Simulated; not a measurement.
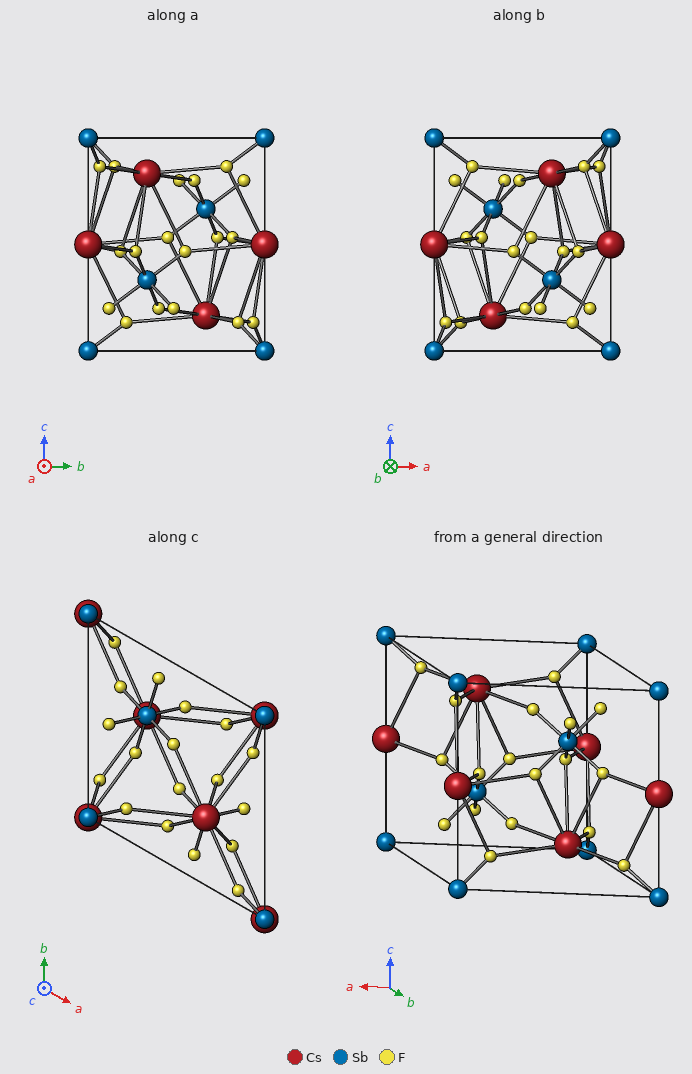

Ball-and-stick drawing of the structure, looking along the a axis, along the b axis, along the c axis and from a general direction. One conventional unit cell is framed, with atoms on its boundary repeated.

Edges and angles: a = 7.983 Å, b = 7.983 Å, c = 8.343 Å, α = 90.00°, β = 90.00°, γ = 120.00°.

Count the atoms and give the formula.

CsSbF₆. The cell holds 3 Cs, 3 Sb, 18 F, counting shared atoms by their share.

Identify the Bravais lattice.

Rhombohedral (trigonal R) lattice; the crystal system is trigonal.

How do the bonded atoms link up through the crystal?

With all bonds counted the structure is a three-dimensional framework. Leaving out the bonds to Cs, what remains is separate SbF6 groups.

About the cell: it is a structure as deposited in the Crystallography Open Database, scaled to 103.0 % of the listed volume, and it is unrelaxed. An electronic-structure calculation with the program was run on it.

Timing: the run behind this (8 atoms in its input) took 55 s (wall time) on one thread (processor not recorded). The program was a development build.
